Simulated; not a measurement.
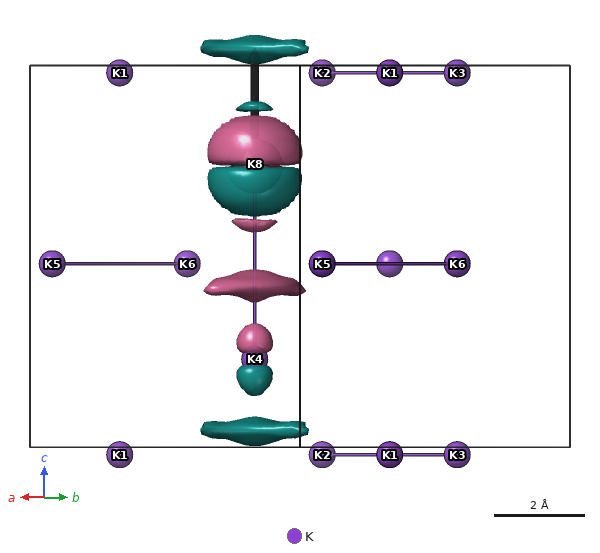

K. K8 was moved by 0.10 Å along [0 0 1] in the axes of the cell drawn (arrow, not to scale). Change of the density less the rigid motion of the neutral atom's own density: teal surfaces at +0.0002 and pink ones at −0.0002 e/Å³, in the cell of the calculation (origin moved) seen along [110].

Space group Pm-3n. This isn't the usual form at ambient conditions. The cell comes from a database of computed structures, not from a measurement.

All numbers below come from DFT LDA, scalar-relativistic, plane waves, PAW.

Core electrons are frozen (PAW), so the fields are smoothed inside the atomic spheres.

Input

```
crystal:
  lattice:
    - [8.49038117, 0.0, 0.0]
    - [0.0, 8.49038117, 0.0]
    - [0.0, 0.0, 8.49038117]
  atoms:
    - { symbol: K, position: [0.0, 0.0, 0.0] }
    - { symbol: K, position: [0.5, 0.25, 0.0] }
    - { symbol: K, position: [0.5, 0.75, 0.0] }
    - { symbol: K, position: [0.0, 0.5, 0.25] }
    - { symbol: K, position: [0.25, 0.0, 0.5] }
    - { symbol: K, position: [0.75, 0.0, 0.5] }
    - { symbol: K, position: [0.5, 0.5, 0.5] }
    - { symbol: K, position: [0.0, 0.5, 0.7617780342] }
basis:
  ecutwfc: 420
  fft_grid_basis: typed
kpoints:
  mp_grid: { grid: [4, 4, 4] }
hamiltonian:
  xc: lda
  pseudopotentials: { kind: paw }
scf:
  occupations: { method: gaussian, width: 0.05 }
output:
  forces: true
  stress: true
  eigenvalues: true
  bader: true
  write_density: true
  volumetric_format: npy
```

Run with:

```sh
dft run input.yaml --threads 2 --pin off --max-ram 4096MiB --backend cpu --events-out ev --progress --plain --runs-dir out
```

The picture shows the cell of the calculation (origin moved) (a = 8.49 Å, b = 8.49 Å, c = 8.49 Å, α = 90.00°, β = 90.00°, γ = 90.00°).

> Describe the electronic response.

About 0.02 e is rearranged in the cell. Outside the cores the largest gain lies at the edge of the masked core of K, and the largest loss lies there too, on other sides.

> How much does the computed force on the atom change?

The force on it changes by 0.06 eV/Å along the move, against it: a stiffness of about 0.56 eV/Å² for this sublattice shift.

Run times: 65 s (moved atom) and 37 s (base cell), on 2 threads of Arm Neoverse N1, on a shared host.
